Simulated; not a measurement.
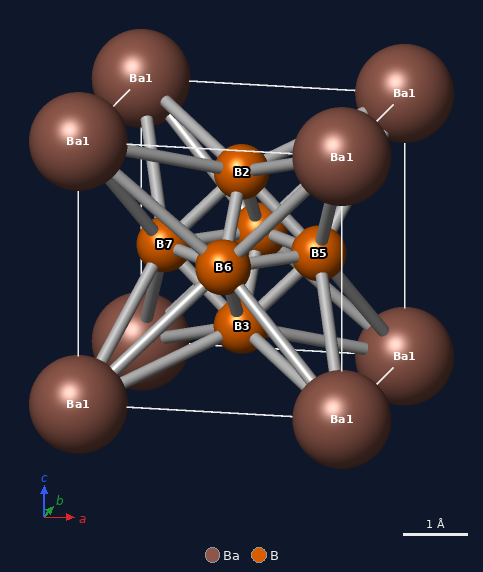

Starting structure of a crystal of BaB6 (set up in Pm-3m). A ball-and-stick model of the cell of the calculation, seen slightly off an axis.

The run lets cell and atoms move.

All numbers below come from Kohn-Sham DFT of a periodic cell, PBEsol, built-in PAW.

Input
```yaml
crystal:
  lattice:
    - [4.268, 0.0, 0.0]
    - [0.0, 4.268, 0.0]
    - [0.0, 0.0, 4.268]
  atoms:
    - { symbol: Ba, position: [0.0, 0.0, 0.0] }
    - { symbol: B, position: [0.5, 0.5, 0.793] }
    - { symbol: B, position: [0.5, 0.5, 0.207] }
    - { symbol: B, position: [0.5, 0.793, 0.5] }
    - { symbol: B, position: [0.793, 0.5, 0.5] }
    - { symbol: B, position: [0.5, 0.207, 0.5] }
    - { symbol: B, position: [0.207, 0.5, 0.5] }
hamiltonian:
  xc: pbesol
  pseudopotentials: { kind: paw }
kpoints:
  mp_grid: { grid: [6, 6, 6] }
scf:
  occupations: { method: fermi_dirac, width: 0.05 }
output:
  forces: true
  stress: true
  eigenvalues: true
  write_density: true
  write_potential: true
  elf: true
  volumetric_format: npy
relax:
  f_tol: 0.01
  max_steps: 40
  cell: { stress_tol: 0.05 }
```

Launched with:
```bash
dft run input.yaml --threads 4 --pin off --max-ram 11264MiB --backend cpu --events-out ev --progress --plain --runs-dir out
```

Predict the outcome.

Over 4 accepted moves (5 points after the start) the energy falls by 23.7 meV per cell of the calculation. The largest force component goes from 0.42 to 0.00022 eV/Å. The pressure goes from −2.19 to −0.03 GPa. The SCF was repeated once at an unchanged geometry on a basis and grid sized afresh for the cell, which shifted the energy by 1.8 meV per cell of the calculation at most. The largest moves relative to the cell, 0.010 Å, are those of B2, B3, B4, B5, B6 and B7. B3 goes along −c. Ba stays in place. The drawn cell changes as follows: a = b = c 4.268 → 4.241 Å (−0.6 %); the volume changes by −1.9 %. Near-neighbour distances that change, for instance: B2–B3 1.767 → 1.735 Å, Ba1–B2 3.145 → 3.122 Å. The space group stays Pm-3m (No. 221).

Time and hardware: the PBEsol cell relaxation behind this (7 atoms in its input) took 4.8 s on 4 threads of Intel Xeon Platinum 8375C (Ice Lake), with a peak memory of 0.47 GiB. The host was shared, and the program was a development build.
